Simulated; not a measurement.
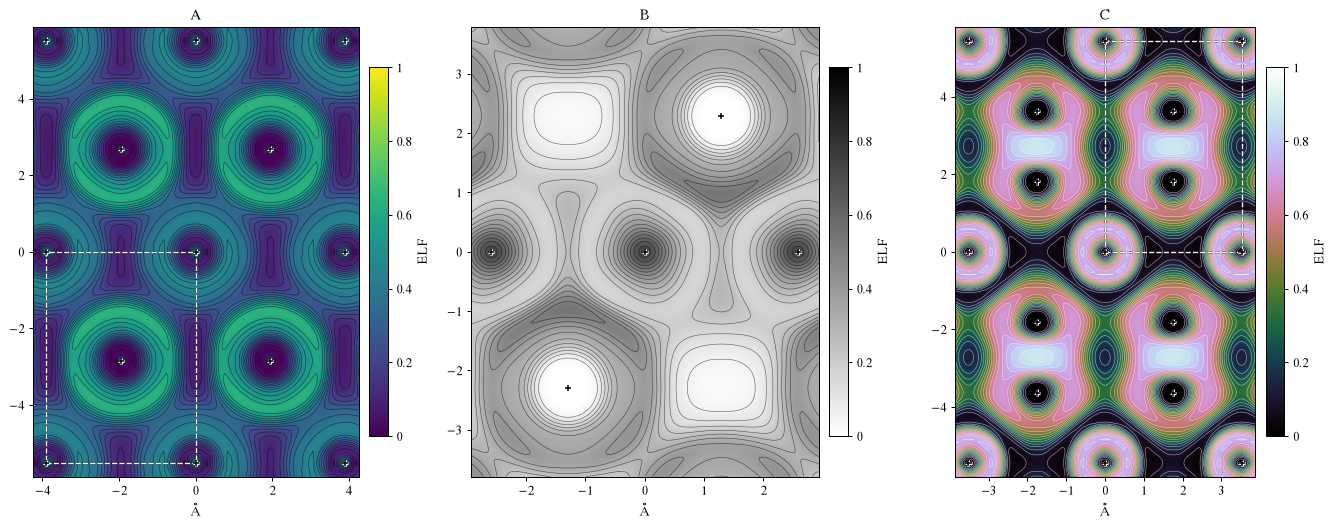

The electron localisation function of 3 systems, each on a plane through atoms (crosses mark nuclei in the plane).

All numbers below come from DFT r2SCAN, scalar-relativistic, plane waves, PAW.

System 1: ScB2, the (110) plane of the conventional cell. Space group P6/mmm; started from the AlB2 prototype; computed without spin polarisation.

```
Sc B
1.0
     3.14372    0.00000    0.00000
    -1.57186    2.72254    0.00000
     0.00000    0.00000    3.52028
Sc B
1 2
Direct
  0.00000 0.00000 0.00000
  0.33333 0.66667 0.50000
  0.66667 0.33333 0.50000
```

System 2: BiTe, the (011) plane of the conventional cell. Space group P4mm; started from the CsCl prototype, which need not be the ambient phase; changed on purpose from its base cell (atom 2 (Te) moved 0.12 A along z); computed without spin polarisation.

```
Bi Te
1.0
     3.90413    0.00000    0.00000
     0.00000    3.90413    0.00000
     0.00000    0.00000    3.90413
Bi Te
1 1
Direct
  0.00000 0.00000 0.00000
  0.50000 0.50000 0.53074
```

System 3: NiSb, the (110) plane of the conventional cell. Space group P6₃/mmc; started from the NiSb prototype; computed pressure about −3 GPa in this cell; the program warned that a starting moment wasn't kept; spin-polarised, but the moments vanished.

```
Ni Sb
1.0
     3.97105    0.00000    0.00000
    -1.98553    3.43903    0.00000
     0.00000    0.00000    5.16801
Ni Sb
2 2
Direct
  0.00000 0.00000 0.00000
  0.00000 0.00000 0.50000
  0.33333 0.66667 0.25000
  0.66667 0.33333 0.75000
```

> Match each panel to its system.

Panel A is system 2, BiTe: the plane holds Bi and Te. Bi–Te (3.31 Å): the ELF peaks at about 0.65 in the valence shell of Te, 1.3 Å from its nucleus, and drops to about 0.35 between the two atoms. Panel B is system 3, NiSb: the plane holds Ni and Sb. Ni–Ni (2.58 Å): the ELF is about 0.25 at the midpoint; no localised pair shows between them. Panel C is system 1, ScB2: the plane holds Sc and B. B–B (1.82 Å): the ELF peaks at about 0.90 between the atoms.

Timing: 3 timed runs behind this (r2SCAN single point; inputs of 2 to 4 atoms) took 4.2 to 34 s of wall time each, on 2 to 4 threads of Arm Neoverse V1 or Arm Neoverse V2. Launch command of the longest: `dft run input.yaml --threads 4 --pin off --max-ram 7168MiB --backend cpu --events-out ev --progress --plain --runs-dir out`. The hosts were shared with other jobs. The program was a development build.
